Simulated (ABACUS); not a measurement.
Geometry relaxation, with input and output: Gd (part 1 of 4)

Gd (P6₃/mmc, 2 atoms in the cell), computed with Kohn-Sham DFT of a periodic cell, PBE, PseudoDojo NC SR 0.4.1 PBE standard, lanthanides 3+ (f in core), no spin polarisation (ABACUS 3.10.1).

The structure derives from an entry of the Crystallography Open Database. It belongs to a series of runs on one base structure; here: pressure_kbar = 0.

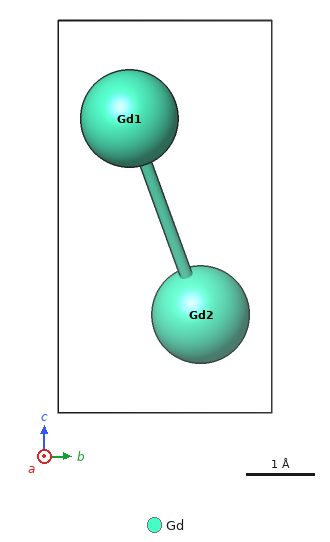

Fig. 1: The input geometry (ball-and-stick view of the cell of the calculation, along the a axis; atoms are numbered from 1 in the order of the input). An atom can appear more than once, as a periodic image. Near neighbours in the periodic cell (some may lie outside the picture): Gd has 12 Gd at 3.57 to 3.64 Å.

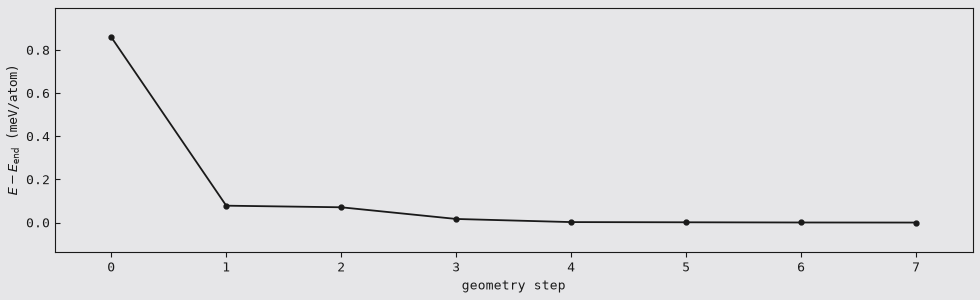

Fig. 2: Progress of the relaxation, step by step (steps are counted from 0).

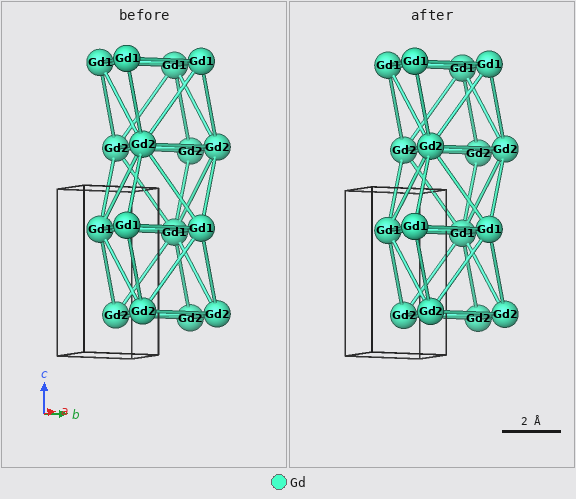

Fig. 3: Before (left) and after (right) the relaxation, at one scale (ball-and-stick view of the cell of the calculation, repeated 2 × 2 × 2, seen at an oblique angle). After 7 geometry steps the energy has fallen by 0.9 meV per atom. All forces vanish by symmetry, so only the cell relaxes. The pressure goes from −0.45 to 0.01 GPa. No atom moves by more than 0.005 Å relative to the cell. Cell: a = b 3.636 → 3.633 Å (−0.1 %), c 5.783 → 5.727 Å (−1.0 %). Volume −1.1 %. Among the contacts that change: Gd1–Gd2 3.573 → 3.550 Å. The space group stays P6_3/mmc (No. 194). (Atoms are counted from 1 in the order of the input.)

These pictures come from the run below.

### The input
```python
"""ABACUS run from a structure file: ASE reads it, the script writes STRU, KPT and INPUT."""
import re
import subprocess
import spglib
from ase import Atoms
from ase.io import read
from ase.units import Bohr

atoms = read("Gd.cif")
cell, frac, numbers = spglib.standardize_cell((atoms.cell[:], atoms.get_scaled_positions(), atoms.numbers), to_primitive=True, symprec=1e-4)
atoms = Atoms(numbers=numbers, cell=cell, scaled_positions=frac, pbc=True)  # the primitive cell
atoms = atoms[(-atoms.numbers).argsort(kind="stable")]  # ABACUS lists atoms element by element
pseudo = {'Gd': 'Gd.upf'}
orbital = {}
magmoms = None
kmesh = [6, 6, 4]
params = {
    'suffix': 'Gd',
    'calculation': 'cell-relax',
    'basis_type': 'pw',
    'pseudo_dir': './',
    'symmetry': 1,
    'dft_functional': 'pbe',
    'ecutwfc': 52,
    'pseudo_rcut': 10,
    'nspin': 1,
    'nbands': 15,
    'ks_solver': 'dav',
    'smearing_method': 'fd',
    'smearing_sigma': 0.00367493,
    'scf_thr': 1e-08,
    'scf_nmax': 100,
    'mixing_type': 'broyden',
    'mixing_beta': 0.7,
    'cal_force': 1,
    'cal_stress': 1,
    'relax_nmax': 60,
    'force_thr_ev': 0.02,
    'relax_method': 'cg',
    'out_stru': 1,
    'stress_thr': 0.2,
    'kpar': 4,
}

symbols = atoms.get_chemical_symbols()
elements = list(dict.fromkeys(symbols))
lines = ["ATOMIC_SPECIES"] + [f"{e} {atoms.get_masses()[symbols.index(e)]:.4f} {pseudo[e]}" for e in elements]
if orbital:
    lines += ["", "NUMERICAL_ORBITAL"] + [orbital[e] for e in elements]
lines += ["", "LATTICE_CONSTANT", f"{1 / Bohr:.10f}", "", "LATTICE_VECTORS"]
lines += [" ".join(f"{x:.10f}" for x in v) for v in atoms.cell]
lines += ["", "ATOMIC_POSITIONS", "Direct"]
for e in elements:
    lines += ["", e, "0.0", str(symbols.count(e))]
    for i, p in enumerate(atoms.get_scaled_positions(wrap=False)):
        if symbols[i] == e:
            mag = "" if magmoms is None else " mag " + " ".join(str(x) for x in (magmoms[i] if isinstance(magmoms[i], list) else [magmoms[i]]))
            lines.append(" ".join(f"{x:.10f}" for x in p) + " 1 1 1" + mag)
open("STRU", "w").write("\n".join(lines) + "\n")
open("KPT", "w").write("K_POINTS\n0\nGamma\n%d %d %d 0 0 0\n" % tuple(kmesh))
open("INPUT", "w").write("INPUT_PARAMETERS\n" + "".join(f"{k:<20s}{v}\n" for k, v in params.items()))

done = subprocess.run(['mpirun', '-np', '4', 'abacus'])
if done.returncode:
    raise SystemExit(done.returncode)
log = open("OUT.Gd/running_cell-relax.log").read()
print("final energy (eV):", re.findall(r"FINAL_ETOT_IS (\S+)", log))
```

### File Gd.cif
```
data_Gd
_cell_length_a 3.63600000
_cell_length_b 3.63600000
_cell_length_c 5.78260000
_cell_angle_alpha 90.00000000
_cell_angle_beta 90.00000000
_cell_angle_gamma 120.00000000
_space_group_name_H-M_alt 'P6_3/mmc'
_space_group_name_Hall '-P 6c 2c'
_space_group_IT_number 194
loop_
_space_group_symop_operation_xyz
'x,y,z'
'-x,-y,-z'
'x-y,x,z+1/2'
'-x+y,-x,-z+1/2'
'-y,x-y,z'
'y,-x+y,-z'
'-x,-y,z+1/2'
'x,y,-z+1/2'
'-x+y,-x,z'
'x-y,x,-z'
'y,-x+y,z+1/2'
'-y,x-y,-z+1/2'
'-y,-x,-z+1/2'
'y,x,z+1/2'
'-x,-x+y,-z'
'x,x-y,z'
'-x+y,y,-z+1/2'
'x-y,-y,z+1/2'
'y,x,-z'
'-y,-x,z'
'x,x-y,-z+1/2'
'-x,-x+y,z+1/2'
'x-y,-y,-z'
'-x+y,y,z'
loop_
_atom_site_label
_atom_site_type_symbol
_atom_site_symmetry_multiplicity
_atom_site_Wyckoff_symbol
_atom_site_fract_x
_atom_site_fract_y
_atom_site_fract_z
_atom_site_occupancy
Gd1 Gd 2 c 0.6666666667 0.3333333333 0.7500000000 1
```

### File INPUT
```
INPUT_PARAMETERS
suffix              Gd
calculation         cell-relax
basis_type          pw
pseudo_dir          ./
symmetry            1
dft_functional      pbe
ecutwfc             52
pseudo_rcut         10
nspin               1
nbands              15
ks_solver           dav
smearing_method     fd
smearing_sigma      0.00367493
scf_thr             1e-08
scf_nmax            100
mixing_type         broyden
mixing_beta         0.7
cal_force           1
cal_stress          1
relax_nmax          60
force_thr_ev        0.02
relax_method        cg
out_stru            1
stress_thr          0.2
kpar                4
```

### File STRU
```
ATOMIC_SPECIES
Gd 157.2500 Gd.upf

LATTICE_CONSTANT
1.8897261258

LATTICE_VECTORS
3.6360000000 0.0000000000 0.0000000000
-1.8180000000 3.1488683682 0.0000000000
0.0000000000 0.0000000000 5.7826000000

ATOMIC_POSITIONS
Direct

Gd
0.0
2
0.6666666667 0.3333333333 0.7500000000 1 1 1
0.3333333333 0.6666666667 0.2500000000 1 1 1
```

### File KPT
```
K_POINTS
0
Gamma
6 6 4 0 0 0
```

Launch command:
```bash
OMP_NUM_THREADS=1 python run_abacus.py > log
```

### What the program printed
```
ABACUS v3.10.1

               Atomic-orbital Based Ab-initio Computation at UStc

 ------------------------------------------------------------------------------------

 READING GENERAL INFORMATION
                           global_out_dir = OUT.Gd/
                           global_in_card = INPUT
                               pseudo_dir = ./
                              orbital_dir =
                                    DSIZE = 4
                                    GSIZE = 1

 READING UNITCELL INFORMATION
                                    ntype = 1
                  lattice constant (Bohr) = 1.88973
              lattice constant (Angstrom) = 1

 READING ATOM TYPE 1
                               atom label = Gd
                      L=0, number of zeta = 1
                      L=1, number of zeta = 1
                      L=2, number of zeta = 1
             number of atom for this type = 2

                        TOTAL ATOM NUMBER = 2
DIRECT COORDINATES
    atom                   x                   y                   z     mag                  vx                  vy                  vz
taud_Gd1            0.6666666667        0.3333333333        0.7500000000  0.0000        0.0000000000        0.0000000000        0.0000000000
taud_Gd2            0.3333333333        0.6666666667        0.2500000000  0.0000        0.0000000000        0.0000000000        0.0000000000

                          Volume (Bohr^3) = 446.785
                             Volume (A^3) = 66.2066

 Lattice vectors: (Cartesian coordinate: in unit of a_0)
               +3.636                  +0                  +0
               -1.818            +3.14887                  +0
                   +0                  +0             +5.7826
 Reciprocal vectors: (Cartesian coordinate: in unit of 2 pi/a_0)
            +0.275028           +0.158787                  -0
                   -0           +0.317574                  -0
                   +0                  -0           +0.172933
 The esolver type has been set to : ksdft_pw

                PAO radial cut off (Bohr) = 10

 Read in pseudopotential file is Gd.upf
                     pseudopotential type = NC
          exchange-correlation functional = PBE
                 nonlocal core correction = 1
                        valence electrons = 11
                                     lmax = 3
                           number of zeta = 4
                     number of projectors = 7
                           L of projector = 0
                           L of projector = 0
                           L of projector = 1
                           L of projector = 1
                           L of projector = 2
                           L of projector = 2
                           L of projector = 3
     initial pseudo atomic orbital number = 20

 SETUP THE ELECTRONS NUMBER
            electron number of element Gd = 11
      total electron number of element Gd = 22
            AUTOSET number of electrons:  = 22
                           occupied bands = 11
                                   NBANDS = 15
                                   NLOCAL = 18

%%%%%%%%%%%%%%%%%%%%%%%%%%%%%%%%%%%%%%%%%%%%%%%%%%%%%%%%%%%%%%%%%%%%%%%%%%%%%%%%%%%%%%%%%%%%%%%%%%%%%%%%%%
 Warning: the number of valence electrons in pseudopotential > 10 for Gd: [Xe] 4f7 5d1 6s2
 Pseudopotentials with additional electrons can yield (more) accurate outcomes, but may be less efficient.
 If you're confident that your chosen pseudopotential is appropriate, you can safely ignore this warning.
%%%%%%%%%%%%%%%%%%%%%%%%%%%%%%%%%%%%%%%%%%%%%%%%%%%%%%%%%%%%%%%%%%%%%%%%%%%%%%%%%%%%%%%%%%%%%%%%%%%%%%%%%%

 SETUP THE PLANE WAVE BASIS
 energy cutoff for charge/potential (unit:Ry) = 208
            fft grid for charge/potential = [ 32, 32, 54 ]
                        fft grid division = [ 1, 1, 1 ]
        big fft grid for charge/potential = [ 32, 32, 54 ]
                                     nbxx = 55296
                                     nrxx = 55296

 SETUP PLANE WAVES FOR CHARGE/POTENTIAL
                    number of plane waves = 22623
                         number of sticks = 673

 PARALLEL PW FOR CHARGE/POTENTIAL
     PROC   COLUMNS(POT)             PW
        1            673          22623
 --------------- sum -------------------
        1            673          22623
                            number of |g| = 1124
                                  max |g| = 18.8122
                                  min |g| = 0

----------- Double Check Mixing Parameters Begin ------------
mixing_type: broyden
mixing_beta: 0.7
mixing_gg0: 1
mixing_gg0_min: 0.1
mixing_ndim: 8
----------- Double Check Mixing Parameters End ------------

 LATTICE VECTORS: (CARTESIAN COORDINATE: IN UNIT OF A0)
               +3.636                  +0                  +0
               -1.818            +3.14887                  +0
                   +0                  +0             +5.7826
                       right hand lattice = 1
                                   NORM_A = 3.636
                                   NORM_B = 3.636
                                   NORM_C = 5.7826
                           ALPHA (DEGREE) = 90
                           BETA  (DEGREE) = 90
                           GAMMA (DEGREE) = 120

 The lattice vectors have been changed (STRU_SIMPLE.cif)

(for optimal symmetric configuration:)
                             BRAVAIS TYPE = 4
                     BRAVAIS LATTICE NAME = 04. Hexagonal cell
                                    ibrav = 4
                                    IBRAV = 4
                                  BRAVAIS = HEXAGONAL CELL
                       LATTICE CONSTANT A = 3.636
                                C/A RATIO = 1.59037
Original cell was already a primitive cell.
                        ROTATION MATRICES = 24
              PURE POINT GROUP OPERATIONS = 12
                   SPACE GROUP OPERATIONS = 24
                                       C2 = 3
                                       C3 = 2
                                       C4 = 0
                                       C6 = 0
                                       S1 = 3
                                       S3 = 0
                                       S4 = 0
                                       S6 = 2
                              POINT GROUP = D_3d
                                       C2 = 7
                                       C3 = 2
                                       C4 = 0
                                       C6 = 2
                                       S1 = 7
                                       S3 = 2
                                       S4 = 0
                                       S6 = 2
               POINT GROUP IN SPACE GROUP = D_6h

 SETUP K-POINTS
                                    nspin = 1
                   Input type of k points = Monkhorst-Pack(Gamma)
                                   nkstot = 144
                       right hand lattice = 1
(for reciprocal lattice: )
                             BRAVAIS TYPE = 4
                     BRAVAIS LATTICE NAME = 04. Hexagonal cell
                                    ibrav = 4
                       right hand lattice = 1
(for k-lattice: )
                             BRAVAIS TYPE = 4
                     BRAVAIS LATTICE NAME = 04. Hexagonal cell
                                    ibrav = 4
                       right hand lattice = 1
                        ROTATION MATRICES = 24
                               nkstot_ibz = 21
K-POINTS REDUCTION ACCORDING TO SYMMETRY
     IBZ    DIRECT_X    DIRECT_Y    DIRECT_Z  WEIGHT  ibz2bz
       1  0.00000000  0.00000000  0.00000000  0.0069       0
       2 -0.16666667  0.16666667  0.00000000  0.0417       1
       3 -0.33333333  0.33333333  0.00000000  0.0417       2
       4  0.50000000  0.50000000  0.00000000  0.0208       3
       5 -0.16666667  0.33333333  0.00000000  0.0417       7
       6  0.50000000  0.33333333  0.00000000  0.0833       8
       7  0.33333333  0.33333333  0.00000000  0.0139      14
       8  0.00000000  0.00000000  0.25000000  0.0139      36
       9 -0.16666667  0.16666667  0.25000000  0.0833      37
      10 -0.33333333  0.33333333  0.25000000  0.0833      38
      11  0.50000000  0.50000000  0.25000000  0.0417      39
      12 -0.16666667  0.33333333  0.25000000  0.0833      43
      13  0.50000000  0.33333333  0.25000000  0.1667      44
      14  0.33333333  0.33333333  0.25000000  0.0278      50
      15  0.00000000  0.00000000  0.50000000  0.0069      72
      16 -0.16666667  0.16666667  0.50000000  0.0417      73
      17 -0.33333333  0.33333333  0.50000000  0.0417      74
      18  0.50000000  0.50000000  0.50000000  0.0208      75
      19 -0.16666667  0.33333333  0.50000000  0.0417      79
      20  0.50000000  0.33333333  0.50000000  0.0833      80
      21  0.33333333  0.33333333  0.50000000  0.0139      86

                               nkstot now = 21
[... K-POINTS DIRECT COORDINATES: 21 rows ...]

           k-point number in this process = 6
       minimum distributed K point number = 5
[... stars of the k points ...]

[... K-POINTS CARTESIAN COORDINATES: 6 rows ...]

[... K-POINTS DIRECT COORDINATES: 6 rows ...]

 SETUP PLANE WAVES FOR WAVE FUNCTIONS
     energy cutoff for wavefunc (unit:Ry) = 52
              fft grid for wave functions = [ 32, 32, 54 ]
                    number of plane waves = 4031
                         number of sticks = 211

 PARALLEL PW FOR WAVE FUNCTIONS
     PROC   COLUMNS(POT)             PW
        1            211           4031
 --------------- sum -------------------
        1            211           4031

 SETUP NONLOCAL PSEUDOPOTENTIALS IN PLANE WAVE BASIS
 Gd non-local projectors:
 projector 1 L=0
 projector 2 L=0
 projector 3 L=1
 projector 4 L=1
 projector 5 L=2
 projector 6 L=2
 projector 7 L=3
      TOTAL NUMBER OF NONLOCAL PROJECTORS = 50

 Init Non-Local PseudoPotential table :
 Init Non-Local-Pseudopotential done.

                                     npwx = 2835

 Make real space PAO into reciprocal space.
       max mesh points in Pseudopotential = 1001
     dq(describe PAO in reciprocal space) = 0.01
                                    max q = 1450

 number of pseudo atomic orbitals for Gd is 4
WARNING: norm of atomic wavefunction # 3 of atomic type Gd is 0.999494, renormalized
WARNING: norm of atomic wavefunction # 4 of atomic type Gd is 0.999103, renormalized

 -------------------------------------------
 STEP OF RELAXATION : 1
 -------------------------------------------
                                 init_chg = atomic

 PW ALGORITHM --------------- ION=   1  ELEC=   1--------------------------------
 Notice: Threshold on eigenvalues was too large.
 hsover_error=0.22 > DRHO=0.00736359
 Origin diag ethr = 0.01
 New diag ethr = 3.34709e-05

 Density error is 0.00760345105172
                          Error Threshold = 3.34708604432e-05
----------------------------------------------------------
     Energy           Rydberg                 eV
----------------------------------------------------------
 E_KohnSham     -166.4219483175      -2264.2867693798
 E_Harris       -166.9407419379      -2271.3453187035
 E_Fermi        0.7599188082         10.3392258086
----------------------------------------------------------

 PW ALGORITHM --------------- ION=   1  ELEC=   2--------------------------------

 Density error is 0.000520801326945
                          Error Threshold = 3.45611411442e-05
----------------------------------------------------------
     Energy           Rydberg                 eV
----------------------------------------------------------
 E_KohnSham     -166.4227959296      -2264.2983017343
 E_Harris       -166.5067329733      -2265.4403238012
 E_Fermi        0.7552475589         10.2756702010
----------------------------------------------------------

 PW ALGORITHM --------------- ION=   1  ELEC=   3--------------------------------

 Density error is 2.83786569481e-05
                          Error Threshold = 2.36727875884e-06
----------------------------------------------------------
     Energy           Rydberg                 eV
----------------------------------------------------------
 E_KohnSham     -166.4229231932      -2264.3000332437
 E_Harris       -166.4102537221      -2264.1276562462
 E_Fermi        0.7544020947         10.2641670708
----------------------------------------------------------
```

Run time: the PBE cell relaxation behind this (2 atoms in its input) took 12 s (wall time) on 4 MPI ranks of Intel Xeon 6975P-C (Granite Rapids). The host was shared with other jobs, which can slow a run.
